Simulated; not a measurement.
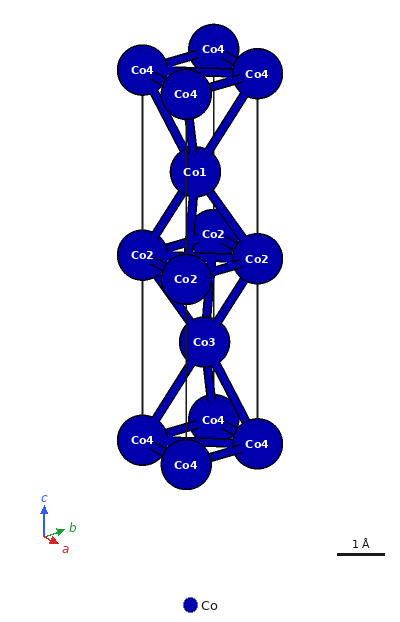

Fig. 1: The input geometry of the first run (ball-and-stick view of the cell of the calculation, seen slightly off an axis; atoms are numbered from 1 in the order of the input). Near neighbours in the crystal (not all of them lie inside the picture): Co has 12 Co at 2.47 Å.

## Two runs on Co

System: Co (P6₃/mmc, 4 atoms in the cell).
Method of the first run: Kohn-Sham DFT of a periodic cell, r2SCAN, built-in PAW, spin-polarised.

The structure derives from a Materials Project entry. Text and figures count atoms from 1; the logs count them from 0 in places.

### Input file, the first run
```yaml
crystal:
  lattice:
    - [2.4705617809, 0.0, 0.0]
    - [-1.2352808905, 2.1395692639, 0.0]
    - [0.0, 0.0, 8.0882338]
  atoms:
    - { symbol: Co, position: [0.6666666667, 0.3333333333, 0.75], spin: 2.0 }
    - { symbol: Co, position: [0.0, 0.0, 0.5], spin: 2.0 }
    - { symbol: Co, position: [0.3333333333, 0.6666666667, 0.25], spin: 2.0 }
    - { symbol: Co, position: [0.0, 0.0, 0.0], spin: 2.0 }
hamiltonian:
  xc: r2scan
  pseudopotentials: { kind: paw }
magnetization:
  spin_polarized: true
kpoints:
  mp_grid: { grid: [12, 12, 4] }
scf:
  occupations: { method: fermi_dirac, width: 0.05 }
output:
  forces: true
  stress: true
  eigenvalues: true
```

Command:
```bash
dft run input.yaml --threads 2 --pin off --max-ram 5120MiB --backend cpu --events-out ev --progress --plain --runs-dir out
```

Hardware: 2 threads of Arm Neoverse N1, 24 GiB of memory available, shared host.

### Output, shortened to warnings, some set-up lines, iterations and results (the first run)
```
Basis set: ecut = 500 eV, 1091 PW (Γ), exchange–correlation on 80×80×240 points (64 copies of the dense FFT grid, shifted against one another)
Symmetry: 24 space group operations
k-points: 57 of 576
Initial density: superposition of atomic densities (chi_scale 0.1, normalization cell)
[...]
SCF iter   1: F=—  HF=-20524.203228 eV  |F-HF|=—  |Δ(HF+E_count)|=         —  Δρ=1.04e-1 (↑2.09e-2 ↓1.04e-1)  dr2=3.87e0  dr2_τ=3.37e-2  dr2_m=7.24e-1  M=7.569 μB ∫|m|=8.007 …
SCF iter   2: F=—  HF=-20523.489723 eV  |F-HF|=—  |Δ(HF+E_count)|=   7.14e-1  Δρ=2.56e-2 (↑8.72e-3 ↓2.56e-2)  dr2=2.79e-1  dr2_τ=3.39e-2  dr2_m=6.01e-2  M=7.435 μB ∫|m|=8.325 …
SCF iter   3: F=—  HF=-20524.080387 eV  |F-HF|=—  |Δ(HF+E_count)|=         —  Δρ=4.81e-2 (↑1.56e-2 ↓4.81e-2)  dr2=5.35e-1  dr2_τ=3.63e-3  dr2_m=3.26e-1  M=8.120 μB ∫|m|=9.129 …
SCF iter   4: F=—  HF=-20526.129883 eV  |F-HF|=—  |Δ(HF+E_count)|=    2.05e0  Δρ=8.13e-2 (↑2.78e-2 ↓8.13e-2)  dr2=2.47e0  dr2_τ=1.04e-2  dr2_m=3.49e-1  M=7.166 μB ∫|m|=8.405 …
SCF iter   5: F=—  HF=-20525.998716 eV  |F-HF|=—  |Δ(HF+E_count)|=   1.31e-1  Δρ=2.52e-2 (↑1.86e-2 ↓2.52e-2)  dr2=5.02e-1  dr2_τ=2.75e-2  dr2_m=4.98e-3  M=7.108 μB ∫|m|=8.351 …
[... 12 lines ...]
SCF iter  18: F=—  HF=-20526.177040 eV  |F-HF|=—  |Δ(HF+E_count)|=   2.53e-6  Δρ=1.07e-5 (↑5.35e-6 ↓1.07e-5)  dr2=2.59e-8  dr2_τ=1.32e-9  dr2_m=9.16e-9  M=7.073 μB ∫|m|=8.241 …
SCF iter  19: F=—  HF=-20526.177043 eV  |F-HF|=—  |Δ(HF+E_count)|=   2.80e-6  Δρ=6.54e-6 (↑3.12e-6 ↓6.54e-6)  dr2=1.04e-8  dr2_τ=3.53e-10  dr2_m=2.55e-9  M=7.073 μB …
SCF iter  20: F=—  HF=-20526.177043 eV  |F-HF|=—  |Δ(HF+E_count)|=   2.78e-7  Δρ=2.57e-6 (↑1.81e-6 ↓2.57e-6)  dr2=2.48e-9  dr2_τ=1.11e-10  dr2_m=2.87e-10  M=7.073 μB …
SCF iter  21: F=-20526.177043 eV  HF=-20526.177043 eV  |F-HF|=2.92e-8  |Δ(HF+E_count)|=   9.34e-8  Δρ=8.72e-6 (↑2.59e-6 ↓8.72e-6)  dr2=4.18e-8  dr2_τ=2.07e-10  dr2_m=4.41e-9  …
SCF 1 converged in 21 iterations: F = -20526.177043 eV  dr2 = 4.18e-8
this state was not tested for a lower state beside it, because the mixer in use, unlike msr1, does not test its closes by its own steps (another_mixer; see scf.mixing.algorithm and scf.lower_state_search)
SCF converged after 21 iterations
Magnetization: 7.0734 μB (37.5367 up, 30.4633 down)
Absolute magnetization: 8.2483 μB (∫|ρ↑−ρ↓|, with the PAW one-centre terms)
Spin contamination: 0.2511 ħ² per cell (⟨S²⟩ above its minimum at these occupations)
Per-site moments (μB) at R_I (Å): [(1.9123188080492768, 1.0191067346264122), (1.8821095246515986, 1.0191067346264122), (1.9123188080492772, 1.0191067346264122), (1.8821095246515978, 1.0191067346264122)]
Free energy (F): -20526.177043 eV
Harris-Foulkes:  -20526.177043 eV  (|F-HF|=2.92e-8)
Internal energy: -20526.155046 eV  (E = F + TS)
E sigma→0 (E₀):  -20526.166045 eV
Entropy (-TS):   -0.021997 eV (-5.499 meV/atom)
Fermi energy:    19.225238 eV
--- Per-component energies (eV) ---
  E_band       = -1054.751620
  E_kinetic    = 1817.470320
  E_local      = -11249.865739  (includes V_loc(G=0)·N_el)
  E_nonlocal   = 1824.606329
  E_hartree    = 4722.102428
  E_xc         = -631.164347
  E_vxc        = -920.679946  (∫ρ·V_xc dr)
  E_paw        = -6095.262159  (= ΣΔE_a)
  E_vpaw       = -2029.430977  (= ΣTr[D̂ρ^β])
  E_aug_tail   = 0.000148  (compensation charges beyond the density's cutoff)
  E_vtau       = 58.933921  (kinetic-family band-sum trace: ∫τ·v_τ [+ j·A + Jᵃ·Aᵃ] dr)
  E_ewald      = -10912.861201
  E_core_change = -1.180825  (= ΣΔE_core)
  E_smearing   = -0.021997  (= −TS)
  E_closure    = -0.000000  (closes the sum)
  Σ components = -20526.177043   (vs F -20526.177043, Δ=0.00e0)
--- Forces (eV/Å), atoms counted from 1 ---
  atom   1  Co     0.00000000     0.00000000     0.00000000
  atom   2  Co    -0.00000000    -0.00000000     0.00000000
  atom   3  Co    -0.00000000     0.00000000     0.00000000
  atom   4  Co     0.00000000    -0.00000000     0.00000000
  max |Σ_I F_I| component: 1.16e-18 eV/Å
--- Stress (GPa, compression-positive) ---
       -0.246501       0.000000       0.000000
        0.000000      -0.246501       0.000000
        0.000000       0.000000      -0.585732
  P = ⅓ Tr σ = -0.3596 GPa (-3.596 kbar)
```

For the second run the input was changed thus:
```diff
-  xc: r2scan
+  xc: revpbe
```

Predict how the results change.

The total energies belong to different methods, so their difference says nothing on which is more stable or more accurate. The net moment of the cell goes from 7.07 to 6.65 μB. The pressure goes from −0.36 to 9.03 GPa. The functional changes from r2SCAN to revPBE. The SCF takes 14 iterations against 21. The default cutoff goes from 500 to 420 eV with the change. The plane waves at Γ go from 1091 to 813. On the same kind of shared host the second run took about 0.33 times as long.

### Output, shortened to warnings, some set-up lines, iterations and results (the second run)
```
Basis set: ecut = 420 eV, 813 PW (Γ), exchange–correlation on 36×36×120 points (8 copies of the dense FFT grid, shifted against one another)
Symmetry: 24 space group operations
k-points: 57 of 576
Initial density: superposition of atomic densities (chi_scale 0.1, normalization cell)
[...]
SCF iter   1: F=—  HF=-20517.102553 eV  |F-HF|=—  |Δ(HF+E_count)|=         —  Δρ=8.36e-2 (↑5.29e-2 ↓8.36e-2)  dr2=4.51e0  dr2_m=1.53e-1  M=7.062 μB ∫|m|=7.341 μB  β_m=0.30  …
SCF iter   2: F=—  HF=-20515.765926 eV  |F-HF|=—  |Δ(HF+E_count)|=    1.34e0  Δρ=3.21e-2 (↑1.22e-2 ↓3.21e-2)  dr2=3.20e-1  dr2_m=1.35e-1  M=7.060 μB ∫|m|=7.428 μB  β_m=0.35  …
SCF iter   3: F=—  HF=-20516.937038 eV  |F-HF|=—  |Δ(HF+E_count)|=    1.17e0  Δρ=1.70e-2 (↑1.70e-2 ↓9.55e-3)  dr2=3.06e-2  dr2_m=4.91e-2  M=6.963 μB ∫|m|=7.422 μB  β_m=0.57  …
SCF iter   4: F=—  HF=-20518.146643 eV  |F-HF|=—  |Δ(HF+E_count)|=    1.21e0  Δρ=1.40e-2 (↑1.40e-2 ↓1.19e-2)  dr2=1.41e-1  dr2_m=5.33e-3  M=6.797 μB ∫|m|=7.351 μB  β_m=0.57  …
SCF iter   5: F=—  HF=-20518.434470 eV  |F-HF|=—  |Δ(HF+E_count)|=   2.88e-1  Δρ=5.51e-3 (↑5.51e-3 ↓4.25e-3)  dr2=2.43e-2  dr2_m=1.15e-3  M=6.708 μB ∫|m|=7.306 μB  β_m=0.70  …
[... 5 lines ...]
SCF iter  11: F=—  HF=-20518.488689 eV  |F-HF|=—  |Δ(HF+E_count)|=   1.69e-7  Δρ=3.58e-5 (↑7.54e-6 ↓3.58e-5)  dr2=4.95e-7  dr2_m=9.09e-8  M=6.648 μB ∫|m|=7.288 μB  β_m=0.95  …
SCF iter  12: F=—  HF=-20518.488689 eV  |F-HF|=—  |Δ(HF+E_count)|=   9.23e-8  Δρ=2.01e-5 (↑1.17e-5 ↓2.01e-5)  dr2=2.66e-7  dr2_m=8.42e-9  M=6.648 μB ∫|m|=7.288 μB  β_m=0.97  …
SCF iter  13: F=—  HF=-20518.488689 eV  |F-HF|=—  |Δ(HF+E_count)|=   3.73e-8  Δρ=7.94e-6 (↑1.38e-6 ↓7.94e-6)  dr2=2.22e-8  dr2_m=5.45e-9  M=6.648 μB ∫|m|=7.288 μB  β_m=0.99  …
SCF iter  14: F=-20518.488689 eV  HF=-20518.488689 eV  |F-HF|=2.75e-8  |Δ(HF+E_count)|=   4.56e-9  Δρ=7.77e-6 (↑1.94e-6 ↓7.77e-6)  dr2=3.22e-8  dr2_m=3.79e-9  M=6.648 μB …
SCF 1 converged in 14 iterations: F = -20518.488689 eV  dr2 = 3.22e-8
SCF converged after 14 iterations
Magnetization: 6.6478 μB (37.3239 up, 30.6761 down)
Absolute magnetization: 7.2904 μB (∫|ρ↑−ρ↓|, with the PAW one-centre terms)
Spin contamination: 0.1133 ħ² per cell (⟨S²⟩ above its minimum at these occupations)
Per-site moments (μB) at R_I (Å): [(1.7459855489529816, 1.0191067346264122), (1.7248243293931171, 1.0191067346264122), (1.7459855489529814, 1.0191067346264122), (1.7248243293931185, 1.0191067346264122)]
Free energy (F): -20518.488689 eV
Harris-Foulkes:  -20518.488689 eV  (|F-HF|=2.75e-8)
Internal energy: -20518.456561 eV  (E = F + TS)
E sigma→0 (E₀):  -20518.472625 eV
Entropy (-TS):   -0.032128 eV (-8.032 meV/atom)
Fermi energy:    19.208090 eV
--- Per-component energies (eV) ---
  E_band       = -950.430918
  E_kinetic    = 1815.923183
  E_local      = -11241.348411  (includes V_loc(G=0)·N_el)
  E_nonlocal   = 1814.242866
  E_hartree    = 4717.741267
  E_xc         = -637.349893
  E_vxc        = -821.629278  (∫ρ·V_xc dr)
  E_paw        = -6074.672939  (= ΣΔE_a)
  E_vpaw       = -1953.093876  (= ΣTr[D̂ρ^β])
  E_aug_tail   = 0.000384  (compensation charges beyond the density's cutoff)
  E_ewald      = -10912.861201
  E_core_change = -0.131816  (= ΣΔE_core)
  E_smearing   = -0.032128  (= −TS)
  E_closure    = 0.000000  (closes the sum)
  Σ components = -20518.488689   (vs F -20518.488689, Δ=0.00e0)
--- Forces (eV/Å), atoms counted from 1 ---
  atom   1  Co     0.00000000    -0.00000000     0.00000000
  atom   2  Co    -0.00000000     0.00000000     0.00000000
  atom   3  Co    -0.00000000     0.00000000     0.00000000
  atom   4  Co    -0.00000000    -0.00000000     0.00000000
  max |Σ_I F_I| component: 1.04e-17 eV/Å
--- Stress (GPa, compression-positive) ---
       10.337085       0.000000       0.000000
        0.000000      10.337085       0.000000
        0.000000       0.000000       6.430166
  P = ⅓ Tr σ = 9.0348 GPa (90.348 kbar)
```

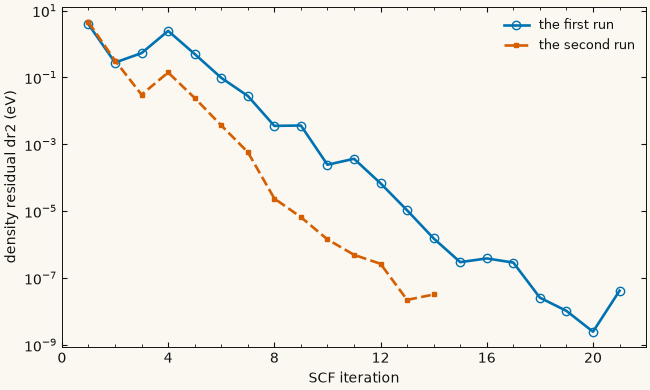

Fig. 2: Convergence of the two runs: density residual dr2 against the SCF iteration. The first run takes 21 iterations in all, and the second run takes 14.

### The two runs side by side

| quantity | the first run | the second run |
| --- | --- | --- |
| outcome | converged | converged |
| free energy per atom (eV) | −5131.5443 | −5129.6222 |
| energy per atom, smearing taken to zero (eV) | −5131.5415 | −5129.6182 |
| gap on the mesh (eV) | 0.00 | 0.00 |
| net moment of the cell (μB) | 7.07 | 6.65 |
| absolute moment of the cell (μB) | 8.25 | 7.29 |
| pressure (GPa) | −0.36 | 9.03 |
| largest force (eV/Å) | 0.000 | 0.000 |
| SCF iterations | 21 | 14 |
| irreducible k-points | 57 | 57 |
| plane waves at Γ | 1091 | 813 |
| wall time (shared host) | 59 s | 19 s |

For the first run: Warnings: no lower state was ruled out. Points of doubt noted for this run: state may lie high. For the second run: Points of doubt noted for this run: forces on files of another functional. The cell is under a pressure of 9.0 GPa at this level, so it is not at its volume of zero pressure.
